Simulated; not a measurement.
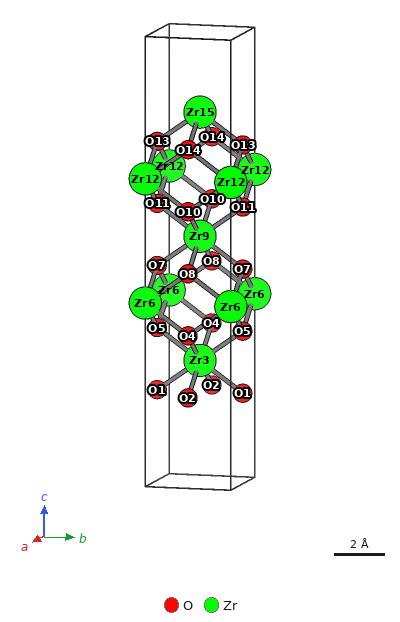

**Figure 1.** The structure as given in the input (ball-and-stick view of the cell of the calculation, with the vacuum cut short, seen slightly off an axis; atoms are numbered from 1 in the order of the input). Near neighbours in the crystal (not all of them lie inside the picture): O has 2 Zr at 2.20 Å; Zr has 8 O at 2.20 Å; O has 4 Zr at 2.20 Å; Zr has 4 O at 2.20 Å.

# Single-point calculation of ZrO2 (part 1 of 2)

- system: ZrO2 (slab, 15 atoms in the cell)
- method: DFT r2SCAN, scalar-relativistic, plane waves, PAW, no spin polarisation

The structure derives from an entry of the Crystallography Open Database. It belongs to a series of runs on one base structure; here: (1 0 0) slab cut from the bulk. Figures and captions count atoms from 1; the log counts them from 0 in places.

What the program printed:
```
Engine: dft, x86_64-unknown-linux-gnu
Pseudopotentials: kind: paw
Pseudopotential: O, paw, valence charge 6, recommended cutoff 500 eV (meta_gga), O.paw
Pseudopotential: Zr, paw, valence charge 12, recommended cutoff 500 eV (meta_gga), Zr.paw
Functional definition: r2SCAN
  parameter k0 = 0.174
  parameter k1 = 0.065
  parameter a1 = 4.9479
  exchange = r2scan_x(k0 = k0, k1 = k1, a1 = a1)
  correlation = r2scan_c
Crystal: 15 atoms, lattice volume = 342.575 Å³
Basis set: ecut = 500 eV, 8793 PW (Γ), exchange–correlation on 108×108×800 points (64 copies of the dense FFT grid, shifted against one another)
Bands: 75, of which v1, the nominal top of the filled ones, is band 60 counted from 1 (59 counted from 0)
Symmetry: 8 space group operations
Space group: P4mm (ITA 99), of the structure as read, at distance tolerance 7.0e-5 Å
k-points: 10 of 49
Non-local potential: O, projectors of the file, l = 0: 2, l = 1: 2, l = 2: 1
Non-local potential: Zr, projectors of the file, l = 0: 3, l = 1: 2, l = 2: 2, l = 3: 2
PAW form: soft (Blöchl's): semilocal exchange-correlation on the pseudo side does not see the compensation charge
PAW frozen core: O, regenerated for the run's functional (the file was generated under x = pbe(κ = 0.804, μ = 0.2195149727645171), c = pbe(β = 0.06672455060314922))
PAW frozen core: Zr, regenerated for the run's functional (the file was generated under x = pbe(κ = 0.804, μ = 0.2195149727645171), c = pbe(β = 0.06672455060314922))
PAW one-centre angular grid: O, 302 points (default); XC on 160 Gauss nodes
PAW one-centre angular grid: Zr, 590 points (default); XC on 160 Gauss nodes
Initial density: superposition of atomic densities (neutral atoms: chi_scale 0, normalization atom), corrected by the library's trained network
Initial wavefunctions: pseudopotential atomic-orbital guess
Functional: x = r2scan, c = r2scan; τ floored in thin density (d = 2e-4 eV/Å³)
SCF iter   1: F=—  HF=-26679.143572 eV  |F-HF|=—  |Δ(HF+E_count)|=         —  Δρ=2.14e-2  dr2=1.98e1  dr2_τ=9.96e-1  ethr=1.77e-3  p=0.318 e·Å  D=1.68e-1 V/Å  ΔV_dip=-4.44 eV  dr2_dipole=1.70e1  V_vac-E_F(+/−)=5.11/9.55 eV  ⟨swp⟩=7.8  Hψ=3380  notcnv=0  defer=37
efield: sawtooth ramp at fractional position 0.9800 (placed from the atoms, in the widest stretch of the axis that holds none; the zero of the levels goes with the place), width 0.0400; the density the first Hamiltonian is built on has a dipole p = 0.318 e·Å; the dipole correction subtracts the counter field D = 1.68e-1 V/Å, which shifts the + side's vacuum level by -4.44 eV against the − side's; the planar-averaged density in the ramp window peaks in size at 4.0e-5 e/Å³
preconditioner: auto → LDOS  [metal: Δε(μ)=0.058 eV  Ē_g=11.021 eV  σ=0.050 eV  W_gap=0.46  n_scr=70 (ndim 8)  ℏωp=17.9 eV  f_vac=0.448  D(μ)=10.94/eV (n_scr^D=72)  β→1.0]
SCF iter   2: F=—  HF=-26679.524188 eV  |F-HF|=—  |Δ(HF+E_count)|=   3.81e-1  Δρ=2.46e-2  dr2=3.50e0  dr2_τ=3.37e-1  ethr=1.77e-3  p=0.374 e·Å  D=1.97e-1 V/Å  ΔV_dip=-5.22 eV  dr2_dipole=5.41e-1  V_vac-E_F(+/−)=4.62/9.84 eV  ⟨swp⟩=3.0  Hψ=1396  notcnv=0  defer=83
SCF iter   3: F=—  HF=-26682.218372 eV  |F-HF|=—  |Δ(HF+E_count)|=    2.69e0  Δρ=8.61e-2  dr2=5.47e2  dr2_τ=2.01e0  ethr=1.77e-3  p=0.570 e·Å  D=3.01e-1 V/Å  ΔV_dip=-7.96 eV  dr2_dipole=4.55e2  V_vac-E_F(+/−)=2.50/10.46 eV  ⟨swp⟩=3.2  Hψ=1166  notcnv=0  defer=71  recentre
SCF iter   4: F=—  HF=-26679.256568 eV  |F-HF|=—  |Δ(HF+E_count)|=    2.96e0  Δρ=1.23e-2  dr2=1.42e0  dr2_τ=2.06e-2  ethr=1.77e-3  p=0.361 e·Å  D=1.91e-1 V/Å  ΔV_dip=-5.04 eV  dr2_dipole=5.87e-1  V_vac-E_F(+/−)=4.80/9.84 eV  ⟨swp⟩=3.0  Hψ=1431  notcnv=0  defer=85
SCF iter   5: F=—  HF=-26679.196938 eV  |F-HF|=—  |Δ(HF+E_count)|=   5.96e-2  Δρ=5.61e-3  dr2=2.71e-1  dr2_τ=5.31e-3  ethr=1.18e-3  p=0.357 e·Å  D=1.89e-1 V/Å  ΔV_dip=-4.99 eV  dr2_dipole=1.83e-1  V_vac-E_F(+/−)=4.81/9.81 eV  ⟨swp⟩=2.0  Hψ=985  notcnv=0  defer=95
SCF iter   6: F=—  HF=-26679.195552 eV  |F-HF|=—  |Δ(HF+E_count)|=   1.39e-3  Δρ=4.37e-3  dr2=7.38e-2  dr2_τ=1.57e-3  ethr=2.26e-4  p=0.362 e·Å  D=1.91e-1 V/Å  ΔV_dip=-5.05 eV  dr2_dipole=2.97e-2  V_vac-E_F(+/−)=4.77/9.82 eV  ⟨swp⟩=2.0  Hψ=886  notcnv=0  defer=95
SCF iter   7: F=—  HF=-26679.197774 eV  |F-HF|=—  |Δ(HF+E_count)|=   2.22e-3  Δρ=1.58e-3  dr2=1.06e-2  dr2_τ=2.94e-4  ethr=6.15e-5  p=0.368 e·Å  D=1.94e-1 V/Å  ΔV_dip=-5.14 eV  dr2_dipole=2.54e-8  V_vac-E_F(+/−)=4.72/9.85 eV  ⟨swp⟩=2.3  Hψ=890  notcnv=0  defer=95
SCF iter   8: F=—  HF=-26679.199995 eV  |F-HF|=—  |Δ(HF+E_count)|=   2.22e-3  Δρ=1.26e-3  dr2=1.81e-2  dr2_τ=2.04e-4  ethr=8.81e-6  p=0.368 e·Å  D=1.95e-1 V/Å  ΔV_dip=-5.15 eV  dr2_dipole=1.10e-2  V_vac-E_F(+/−)=4.72/9.87 eV  ⟨swp⟩=1.9  Hψ=1069  notcnv=0  defer=95  recentre
SCF iter   9: F=—  HF=-26679.200679 eV  |F-HF|=—  |Δ(HF+E_count)|=   6.84e-4  Δρ=7.82e-4  dr2=5.07e-3  dr2_τ=1.50e-4  ethr=8.81e-6  p=0.368 e·Å  D=1.94e-1 V/Å  ΔV_dip=-5.14 eV  dr2_dipole=2.47e-3  V_vac-E_F(+/−)=4.74/9.88 eV  ⟨swp⟩=2.0  Hψ=909  notcnv=0  defer=95
SCF iter  10: F=—  HF=-26679.200269 eV  |F-HF|=—  |Δ(HF+E_count)|=   4.10e-4  Δρ=4.09e-4  dr2=5.66e-3  dr2_τ=3.20e-5  ethr=4.23e-6  p=0.368 e·Å  D=1.94e-1 V/Å  ΔV_dip=-5.14 eV  dr2_dipole=4.88e-3  V_vac-E_F(+/−)=4.74/9.88 eV  ⟨swp⟩=2.1  Hψ=916  notcnv=0  defer=95
SCF iter  11: F=—  HF=-26679.200230 eV  |F-HF|=—  |Δ(HF+E_count)|=   3.90e-5  Δρ=3.05e-4  dr2=4.82e-3  dr2_τ=2.40e-5  ethr=4.23e-6  p=0.368 e·Å  D=1.94e-1 V/Å  ΔV_dip=-5.14 eV  dr2_dipole=4.17e-3  V_vac-E_F(+/−)=4.74/9.88 eV  ⟨swp⟩=1.2  Hψ=660  notcnv=0  defer=95
SCF iter  12: F=—  HF=-26679.200152 eV  |F-HF|=—  |Δ(HF+E_count)|=   7.74e-5  Δρ=7.89e-5  dr2=2.00e-4  dr2_τ=4.45e-6  ethr=4.02e-6  p=0.367 e·Å  D=1.94e-1 V/Å  ΔV_dip=-5.13 eV  dr2_dipole=1.69e-4  V_vac-E_F(+/−)=4.75/9.88 eV  ⟨swp⟩=1.4  Hψ=742  notcnv=0  defer=95
SCF iter  13: F=—  HF=-26679.200135 eV  |F-HF|=—  |Δ(HF+E_count)|=   1.68e-5  Δρ=3.50e-5  dr2=1.72e-5  dr2_τ=4.99e-7  ethr=1.67e-7  p=0.367 e·Å  D=1.94e-1 V/Å  ΔV_dip=-5.13 eV  dr2_dipole=1.13e-5  V_vac-E_F(+/−)=4.75/9.88 eV  ⟨swp⟩=2.0  Hψ=922  notcnv=0  defer=95
SCF iter  14: F=—  HF=-26679.199196 eV  |F-HF|=—  |Δ(HF+E_count)|=   9.39e-4  Δρ=1.55e-5  dr2=2.03e-6  dr2_τ=1.21e-7  ethr=1.43e-8  p=0.367 e·Å  D=1.94e-1 V/Å  ΔV_dip=-5.12 eV  dr2_dipole=1.08e-6  V_vac-E_F(+/−)=4.75/9.88 eV  ⟨swp⟩=2.1  Hψ=961  notcnv=0  defer=95
SCF iter  15: F=—  HF=-26679.199197 eV  |F-HF|=—  |Δ(HF+E_count)|=   3.82e-7  Δρ=8.62e-6  dr2=4.49e-7  dr2_τ=2.15e-8  ethr=1.69e-9  p=0.367 e·Å  D=1.94e-1 V/Å  ΔV_dip=-5.12 eV  dr2_dipole=1.39e-7  V_vac-E_F(+/−)=4.75/9.88 eV  ⟨swp⟩=2.5  Hψ=1223  notcnv=0  defer=95
SCF iter  16: F=—  HF=-26679.199197 eV  |F-HF|=—  |Δ(HF+E_count)|=   7.92e-8  Δρ=4.60e-6  dr2=1.59e-7  dr2_τ=6.10e-9  ethr=3.74e-10  p=0.367 e·Å  D=1.94e-1 V/Å  ΔV_dip=-5.12 eV  dr2_dipole=6.78e-8  V_vac-E_F(+/−)=4.75/9.88 eV  ⟨swp⟩=2.6  Hψ=1160  notcnv=0  defer=95
SCF iter  17: F=-26679.199197 eV  HF=-26679.199197 eV  |F-HF|=1.56e-8  |Δ(HF+E_count)|=   2.34e-8  Δρ=2.06e-6  dr2=2.36e-8  dr2_τ=1.45e-9  ethr=8.33e-11  p=0.367 e·Å  D=1.94e-1 V/Å  ΔV_dip=-5.12 eV  dr2_dipole=4.82e-9  V_vac-E_F(+/−)=4.75/9.88 eV  ⟨swp⟩=24.3  Hψ=7150  notcnv=0
SCF 1 converged in 17 iterations: F = -26679.199197 eV  dr2 = 2.36e-8
  greatest PAW one-centre occupation: 0.990 electrons in one spin orbital (limit 2), on the Zr atom at site 2 (counted from 0), in its partial waves of l = 1
```

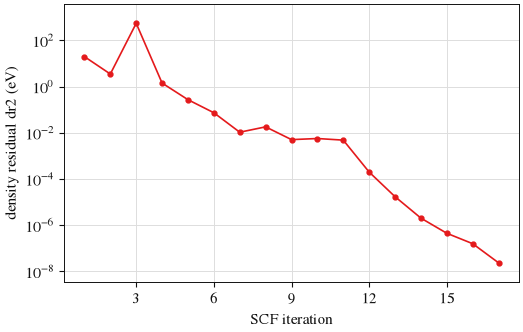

**Figure 2.** Convergence of the self-consistent field: density residual dr2 against the SCF iteration. The residual comes down, with one marked jump up, by a factor of about 150, at step 3.

```
WARN: The output density's exchange-correlation potential varies sharply where the density is thin. Do not read a vacuum level from v_tot or v_xc, or from such a field of the output density. On a cell that repeats whose density bears no net charge and no dipole along the vacuum's axis use v_es (v_loc + v_h of the components); under efield.dipole_correction with no amplitude use v_es + v_field, which holds any external_charges[].barrier, or the levels of the report's work_function block, which leave it out; under a non-zero efield.amplitude the vacuum is tilted and has no level; on a cell that repeats and bears such a dipole with no correction it is tilted too, and efield.dipole_correction with no amplitude gives each side of its ramp a level where efield: is served; in a cell that repeats whose density bears a net charge (total_charge, or a fill off its count) it is curved and has none; of a slab under crystal.periodic whose density bears no net charge use v_es, which has a level on each side, short of where the two are joined; of another it falls or rises all the way out and has none; of a slab beside external_charges read slab_vacuum_level instead, which it has where they leave it neutral. The grid or the basis barely resolves most such structure, and the values can differ between equally converged runs; as a rule a tighter scf.convergence.dr2_threshold does not remove it. Where the density itself ripples (under the LDA too) a higher basis.ecutwfc lessens it. The files hold the spikes' plane waves up to the density's cutoff. Files: v_tot_of_output_density and the like, and their columns of v_z.tsv (output.write_potential); v_xc_of_output_density and the like, and their columns of v_comp_z.tsv (output.write_potential_components). Measured: with its Gaussian average of σ = 0.25 Å subtracted twice, the exchange-correlation potential is over 0.1 eV at 3358 of the grid points where the equally averaged density (valence and model cores) is under 1e-3 e/Å³, and 0.508 eV at the most among them, at an averaged density of 8.9e-9 e/Å³. The input density's (outcome.potential() and, of a run that writes arrays, v_tot and v_xc) is over 0.1 eV, so measured, at 407 points of its own thin density, 0.395 eV at the most. See output.write_potential in the manual, Limitations
SCF converged after 17 iterations
Free energy (F): -26679.199197 eV
Harris-Foulkes:  -26679.199197 eV  (|F-HF|=1.56e-8)
Internal energy: -26679.194756 eV  (E = F + TS)
E sigma→0 (E₀):  -26679.196976 eV
Entropy (-TS):   -0.004441 eV (-0.296 meV/atom)
Fermi energy:    2.589643 eV
Dipole field:    D = 0.193802 V/Å  (p = 0.366903 e·Å, saw-weighted, corrected)
Work function:   Φ+ = 4.7519 eV   Φ− = 9.8782 eV
Levels:          The Fermi level and band energies are counted from a zero that moves with the ramp; work functions are not
--- Per-component energies (eV) ---
  E_band       = -1650.415935
  E_kinetic    = 3422.149559
  E_local      = -125124.686037  (includes V_loc(G=0)·N_el)
  E_nonlocal   = 850.446029
  E_hartree    = 60974.992635
  E_xc         = -1517.385991
  E_vxc        = -2117.788873  (∫ρ·V_xc dr)
  E_paw        = -16444.855413  (= ΣΔE_a)
  E_vpaw       = -760.264259  (= ΣTr[D̂ρ^β])
  E_aug_tail   = 0.010178  (compensation charges beyond the density's cutoff)
  E_vtau       = 129.679249  (kinetic-family band-sum trace: ∫τ·v_τ [+ j·A + Jᵃ·Aᵃ] dr)
  E_efield     = 0.035553  (sawtooth field / dipole correction)
  E_vefield    = 0.071107  (∫n·V_field dr)
  E_ewald      = 51161.241847
  E_core_change = -1.143117  (= ΣΔE_core)
  E_smearing   = -0.004441  (= −TS)
  E_closure    = -0.000000  (closes the sum)
  Σ components = -26679.199197   (vs F -26679.199197, Δ=0.00e0)
--- Forces (eV/Å), atoms counted from 1 ---
  atom   1  O      0.00000000    -0.00000000     0.44750207
  atom   2  O      0.00000000     0.00000000     0.44750207
  atom   3  Zr    -0.00000000     0.00000000    -2.12796093
  atom   4  O      0.00000000     0.00000000     1.12351936
  atom   5  O      0.00000000     0.00000000     1.12351936
  atom   6  Zr    -0.00000000    -0.00000000    -2.05629909
  atom   7  O      0.00000000     0.00000000     1.04266871
  atom   8  O      0.00000000    -0.00000000     1.04266871
  atom   9  Zr    -0.00000000    -0.00000000    -2.06369037
  atom  10  O      0.00000000    -0.00000000     1.05697696
  atom  11  O      0.00000000     0.00000000     1.05697696
  atom  12  Zr    -0.00000000     0.00000000    -1.71476638
  atom  13  O      0.00000000     0.00000000     1.70877956
  atom  14  O      0.00000000     0.00000000     1.70877956
  atom  15  Zr    -0.00000000    -0.00000000    -2.79635324
  max |Σ_I F_I| component: 1.77e-4 eV/Å
--- Stress (GPa, compression-positive) ---
       -2.900738      -0.000000      -0.000000
       -0.000000      -2.900738      -0.000000
       -0.000000      -0.000000      -1.740963
  P = ⅓ Tr σ = -2.5141 GPa (-25.141 kbar)
--- Band table (eV; the first three rows and the last of 10) ---
```

Run time: the r2SCAN single point behind this (15 atoms in its input) took 35 s of wall time on 2 threads of Intel Xeon Platinum 8488C (Sapphire Rapids), with a peak memory of 1.2 GiB. Launch command: `dft run input.yaml --threads 2 --pin off --max-ram 5120MiB --backend cpu --events-out ev --progress --plain --runs-dir out`. The host was shared with other jobs. The program was a development build.
